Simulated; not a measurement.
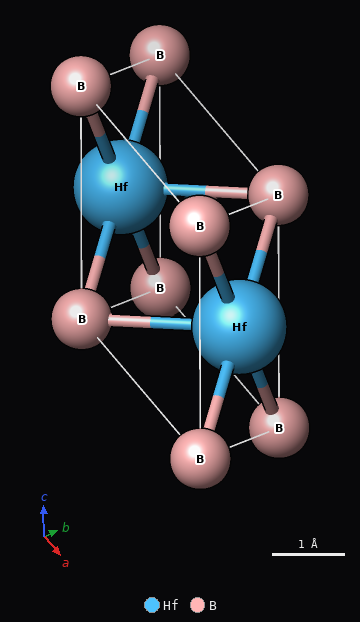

Figure 1. The structure as given in the input (ball-and-stick view of the reduced cell, seen slightly off an axis).

## HfB: field-gradient calculation

The run: field-gradient calculation of HfB (I4/mmm, 2 atoms in the cell). Method and program: DFT, LDA, PAW with the program's default frozen-core files, scalar-relativistic, no spin polarisation.

The structure derives from an entry of the Crystallography Open Database. It belongs to a series of runs on one base structure; here: equal xx and yy strain of +1 %, PAW files.

Output
```
Hf: output.efg is read without spin–orbit coupling, which moves field gradients at and beside such atoms by some per cent and up to a factor of two; PAW files take it under magnetization.noncollinear and magnetization.spin_orbit
Engine: dft, aarch64-unknown-linux-gnu
Pseudopotentials: kind: paw
Pseudopotential: Hf, paw, valence charge 26, recommended cutoff 420 eV (normal), Hf.paw
Pseudopotential: B, paw, valence charge 3, recommended cutoff 420 eV (normal), B.paw
Functional definition: SPW92
  exchange = slater_x
  correlation = pw_c
Crystal: 2 atoms, lattice volume = 25.148 Å³
Basis set: ecut = 420 eV, 531 PW (Γ)
Bands: 19, of which v1, the nominal top of the filled ones, is band 15 counted from 1 (14 counted from 0)
Symmetry: 16 space group operations
Space group: I4/mmm (ITA 139), of the structure as read, at distance tolerance 2.9e-5 Å
k-points: 288 of 3375
Non-local potential: Hf, projectors of the file, l = 0: 3, l = 1: 2, l = 2: 2, l = 3: 3
Non-local potential: B, projectors of the file, l = 0: 2, l = 1: 2, l = 2: 1
PAW form: soft (Blöchl's): semilocal exchange-correlation on the pseudo side does not see the compensation charge
PAW frozen core: Hf, regenerated for the run's functional, and the local potential with it (the file was generated under x = pbe(κ = 0.804, μ = 0.2195149727645171), c = pbe(β = 0.06672455060314922))
PAW frozen core: B, regenerated for the run's functional, and the local potential with it (the file was generated under x = pbe(κ = 0.804, μ = 0.2195149727645171), c = pbe(β = 0.06672455060314922))
PAW one-centre angular grid: Hf, 590 points (default); XC on 64 Gauss nodes
PAW one-centre angular grid: B, 110 points (default); XC on 64 Gauss nodes
Initial density: superposition of atomic densities (neutral atoms: chi_scale 0, normalization atom), corrected by the library's trained network
Initial wavefunctions: pseudopotential atomic-orbital guess
Functional: x = slater, c = lda
SCF iter   1: F=—  HF=-15627.421628 eV  |F-HF|=—  |Δ(HF+E_count)|=         —  Δρ=5.68e-3  dr2=8.49e-3  ethr=1.77e-3  ⟨swp⟩=5.2  Hψ=23131  notcnv=0
preconditioner: auto → Kerker (q_TF=auto, 2.794 Å⁻¹)  [metal: Δε(μ)=0.012 eV  Ē_g=18.054 eV  σ=0.050 eV  W_gap=0.06  n_scr=14 (ndim 8)  ℏωp=38.5 eV  f_vac=0.000  D(μ)=0.99/eV (n_scr^D=8)]
SCF iter   2: F=—  HF=-15627.419624 eV  |F-HF|=—  |Δ(HF+E_count)|=   2.00e-3  Δρ=3.25e-3  dr2=2.28e-3  ethr=2.93e-5  ⟨swp⟩=2.2  Hψ=10607  notcnv=0  defer=7
SCF iter   3: F=—  HF=-15627.419274 eV  |F-HF|=—  |Δ(HF+E_count)|=   3.50e-4  Δρ=1.25e-3  dr2=3.63e-4  ethr=7.85e-6  ⟨swp⟩=2.0  Hψ=8339  notcnv=0  defer=13
SCF iter   4: F=—  HF=-15627.419058 eV  |F-HF|=—  |Δ(HF+E_count)|=   2.16e-4  Δρ=3.47e-4  dr2=1.37e-5  ethr=1.25e-6  ⟨swp⟩=2.0  Hψ=8510  notcnv=0  defer=13
SCF iter   5: F=—  HF=-15627.419057 eV  |F-HF|=—  |Δ(HF+E_count)|=   1.03e-6  Δρ=9.67e-5  dr2=1.41e-6  ethr=4.74e-8  ⟨swp⟩=2.2  Hψ=9915  notcnv=0  defer=13
SCF iter   6: F=-15627.419056 eV  HF=-15627.419056 eV  |F-HF|=1.02e-8  |Δ(HF+E_count)|=   1.46e-6  Δρ=1.10e-5  dr2=2.54e-8  ethr=1.00e-12  ⟨swp⟩=4.7  Hψ=59677  notcnv=0
SCF 1 converged in 6 iterations: F = -15627.419056 eV  dr2 = 2.54e-8
  Residual-converged pass: ⟨swp⟩=1.2  Hψ=6812  notcnv=0  max |occ|·‖R‖ = 7.1e-9 eV (tolerance 1.0e-8 eV)  dr2=2.54e-8  dr2_onsite=7.44e-9  max |Δocc| = 1.8e-13
  greatest PAW one-centre occupation: 0.998 electrons in one spin orbital (limit 2), on the Hf atom at site 0 (counted from 0), in its partial waves of l = 3
```

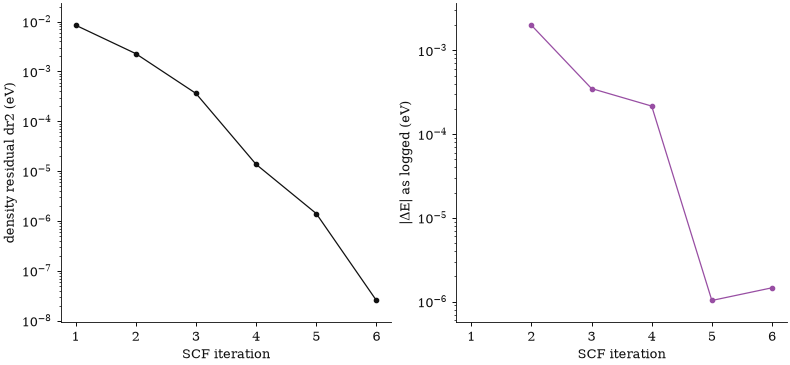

Figure 2. Convergence of the self-consistent field: density residual dr2 and size of the energy change against the SCF iteration. The residual falls at every step.

```
SCF converged after 6 iterations
Free energy (F): -15627.419056 eV
Harris-Foulkes:  -15627.419056 eV  (|F-HF|=1.02e-8)
Internal energy: -15627.411093 eV  (E = F + TS)
E sigma→0 (E₀):  -15627.415074 eV
Entropy (-TS):   -0.007963 eV (-3.981 meV/atom)
Fermi energy:    18.950696 eV
--- Per-component energies (eV) ---
  E_band       = 97.425492
  E_kinetic    = 477.804996
  E_local      = -5082.948965  (includes V_loc(G=0)·N_el)
  E_nonlocal   = -1217.966302
  E_hartree    = 2410.501432
  E_xc         = -331.856765
  E_vxc        = -307.649710  (∫ρ·V_xc dr)
  E_paw        = -6760.316460  (= ΣΔE_a)
  E_vpaw       = 1407.172754  (= ΣTr[D̂ρ^β])
  E_aug_tail   = -0.000006  (compensation charges beyond the density's cutoff)
  E_ewald      = -5125.132100
  E_core_change = 2.503077  (= ΣΔE_core)
  E_smearing   = -0.007963  (= −TS)
  E_closure    = -0.000000  (closes the sum)
  Σ components = -15627.419056   (vs F -15627.419056, Δ=0.00e0)
--- Forces (eV/Å), atoms counted from 1 ---
  atom   1  Hf     0.00000000     0.00000000     0.00000000
  atom   2  B      0.00000000     0.00000000    -0.00000000
  max |Σ_I F_I| component: 5.05e-29 eV/Å
--- Stress (GPa, compression-positive) ---
       11.802656       0.000000       0.000000
        0.000000      11.802656       0.000000
        0.000000       0.000000      16.396264
  P = ⅓ Tr σ = 13.3339 GPa (133.339 kbar)
--- PAW observables at the nuclei: V_zz in 10²¹ V/m², potentials from the cell's mean, atoms counted from 1 ---
  atom   1  Hf V_zz =    -1.936636   η = 0.0000   by run symmetry: allowed
            electrostatic potential = -14185.085460 V   contact ρ = 7500205.177403 e/Å³
  atom   2  B  V_zz =    -0.024957   η = 0.0000   by run symmetry: allowed
            electrostatic potential = -337.523199 V   contact ρ = 478.048361 e/Å³
--- Band table (eV; the first three rows and the last of 288) ---
  k-point 0: bands = ["-41.0449", "-9.5547", "-9.5525", "-9.5525", "8.9139", "8.9176", "8.9176", "8.9190", "9.0010", "9.0010", "9.0023", "9.5331", "20.9622", "20.9622", "21.0788", "22.8874", "22.8874", "22.9149", "22.9563"]
  k-point 1: bands = ["-41.0432", "-9.5845", "-9.5569", "-9.5559", "8.9152", "8.9170", "8.9201", "8.9212", "8.9984", "8.9991", "9.0017", "9.6600", "20.5741", "20.8902", "20.9800", "21.9049", "21.9564", "23.1365", "24.2188"]
  k-point 2: bands = ["-41.0381", "-9.6716", "-9.5656", "-9.5653", "8.9126", "8.9216", "8.9273", "8.9282", "8.9914", "8.9919", "9.0019", "10.0284", "19.6994", "20.2623", "20.3414", "21.8064", "21.8423", "23.4911", "25.6820"]
  k-point 287: bands = ["-40.9884", "-10.1675", "-9.8146", "-9.7973", "8.9424", "8.9435", "8.9449", "8.9715", "8.9735", "8.9754", "8.9760", "12.4444", "17.7784", "18.0822", "20.9695", "21.2290", "25.3487", "26.4013", "26.5000"]
```

File rho_z.tsv
```
# z_ang	rho[e/angstrom^3]
# format = dft-planar-average/11
# lattice	0.000000000	2.333100000	2.310000000
# lattice	2.333100000	0.000000000	2.310000000
# lattice	2.333100000	2.333100000	0.000000000
# sites	2
# site	72	2.333100000	2.333100000	2.310000000
# site	5	0.000000000	0.000000000	0.000000000
0.000000	3.498271e-1
0.137479	3.526137e-1
0.274958	3.613381e-1
0.412438	3.797335e-1
0.549917	4.205926e-1
0.687396	5.097185e-1
0.824875	6.834143e-1
0.962355	9.758629e-1
1.099834	1.396641e0
1.237313	1.907415e0
1.374792	2.414897e0
1.512272	2.793612e0
1.649751	2.934319e0
1.787230	2.793612e0
1.924709	2.414897e0
2.062189	1.907415e0
2.199668	1.396641e0
2.337147	9.758629e-1
2.474626	6.834143e-1
2.612105	5.097185e-1
2.749585	4.205926e-1
2.887064	3.797335e-1
3.024543	3.613381e-1
3.162022	3.526137e-1
```

File v_z.tsv
```
# z_ang	v_es[eV]	v_tot[eV]
# format = dft-planar-average/11
# xc	lda
# density_cutoff_ev	1680
# datasets	Hf=:simpson_from_first_knot:soft:shift=-2083067	B=:simpson_from_first_knot:soft:shift=-760788
# lattice	0.000000000	2.333100000	2.310000000
# lattice	2.333100000	0.000000000	2.310000000
# lattice	2.333100000	2.333100000	0.000000000
# sites	2
# site	72	2.333100000	2.333100000	2.310000000
# site	5	0.000000000	0.000000000	0.000000000
0.000000	1.253798e1	1.059831e0
0.137479	1.267400e1	1.197976e0
0.274958	1.303316e1	1.543715e0
0.412438	1.347018e1	1.908483e0
0.549917	1.370732e1	1.979628e0
0.687396	1.345401e1	1.460739e0
0.824875	1.261965e1	2.785761e-1
0.962355	1.138003e1	-1.375444e0
1.099834	1.011892e1	-3.110199e0
1.237313	9.121035e0	-4.613263e0
1.374792	8.430956e0	-5.769717e0
1.512272	8.030422e0	-6.503251e0
1.649751	7.901376e0	-6.753351e0
1.787230	8.030422e0	-6.503251e0
1.924709	8.430956e0	-5.769717e0
2.062189	9.121035e0	-4.613263e0
2.199668	1.011892e1	-3.110199e0
2.337147	1.138003e1	-1.375444e0
2.474626	1.261965e1	2.785761e-1
2.612105	1.345401e1	1.460739e0
2.749585	1.370732e1	1.979628e0
2.887064	1.347018e1	1.908483e0
3.024543	1.303316e1	1.543715e0
3.162022	1.267400e1	1.197976e0
```

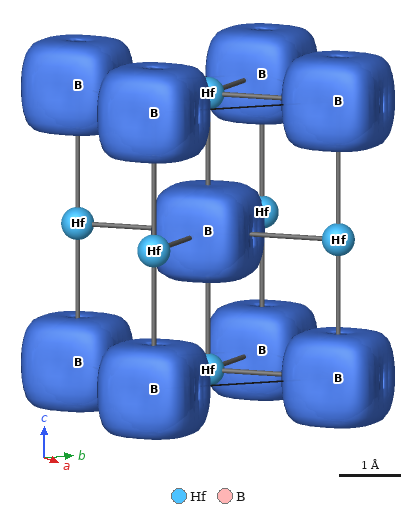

Figure 3. Isosurface of the ELF at 0.7 (blue), seen slightly off an axis. Core shells and regions of very low density are left out. Sticks mark near contacts. The outline is the cell set on symmetry axes. Values along some short contacts: Hf–B (2.31 Å): the ELF is about 0.25 at the midpoint (no shared pair; the contact is polar). The plotted fields are those of the smooth pseudo-waves, so they aren't physical inside the PAW spheres.

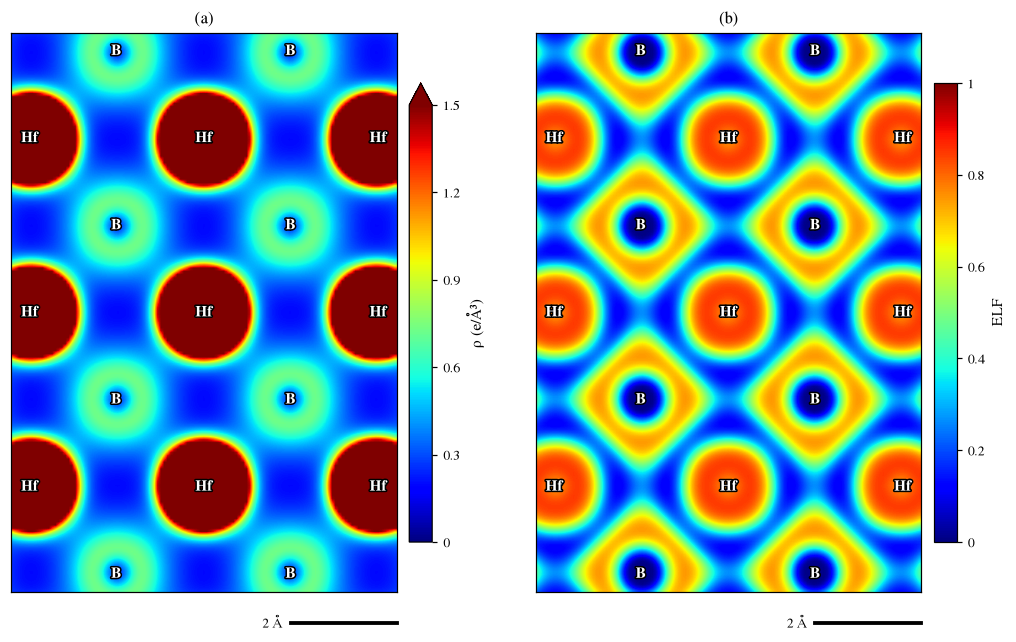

Figure 4. (a) valence charge density (pseudo); (b) ELF on the (001) plane of the conventional cell. Hf–B (2.33 Å): ρ is about 0.49 e/Å³ halfway; the ELF is about 0.25 at the midpoint (no shared pair; the contact is polar). Away from the nuclei the density in this plane falls to 0.2 e/Å³ at its lowest. The strong features right at Hf lie inside the PAW spheres (semicore, d or f shells) and say nothing about bonding.

The run was set up as follows.

Input
```yaml
crystal:
  lattice:
    - [0.0, 2.3331, 2.31]
    - [2.3331, 0.0, 2.31]
    - [2.3331, 2.3331, 0.0]
  atoms:
    - { symbol: Hf, position: [0.5, 0.5, 0.5] }
    - { symbol: B, position: [0.0, 0.0, 0.0] }
kpoints:
  mp_grid: { grid: [15, 15, 15] }
scf:
  occupations: { method: fermi_dirac, width: 0.05 }
hamiltonian:
  xc: lda
  pseudopotentials: { kind: paw }
output:
  forces: true
  stress: true
  eigenvalues: true
  efg: { contact_densities: true }
  write_density: true
  write_potential: true
  elf: true
  volumetric_format: npy
```

Launch command:
```bash
dft run input.yaml --threads 1 --pin off --max-ram 3072MiB --backend cpu --events-out ev --progress --plain --runs-dir out
```

Results in brief

```json
{"quantity": "outcome", "value": "converged"}
{"quantity": "space group (tolerance 0.01 Å)", "value": "I4/mmm (139)"}
{"quantity": "electrons treated", "value": "29"}
{"quantity": "free energy", "value": "−15627.4191 eV"}
{"quantity": "Fermi energy", "value": "18.951 eV"}
{"quantity": "pressure", "value": "13.33 GPa"}
{"quantity": "field gradient V_zz (10²¹ V/m²)", "value": "Hf −1.94, B −0.0250"}
{"quantity": "largest force (length of the vector)", "value": "under 0.001 eV/Å"}
{"quantity": "hardware", "value": "1 thread of Arm Neoverse V1, 24 GiB of memory available, shared host"}
{"quantity": "wall time", "value": "12 s"}
{"quantity": "peak memory", "value": "0.46 GiB"}
```

Warnings of the run: the field gradients leave out spin–orbit coupling. Spin–orbit coupling is left out, which matters for Hf. The cell is under a pressure of 13.3 GPa at this level, so it is not at its volume of zero pressure.
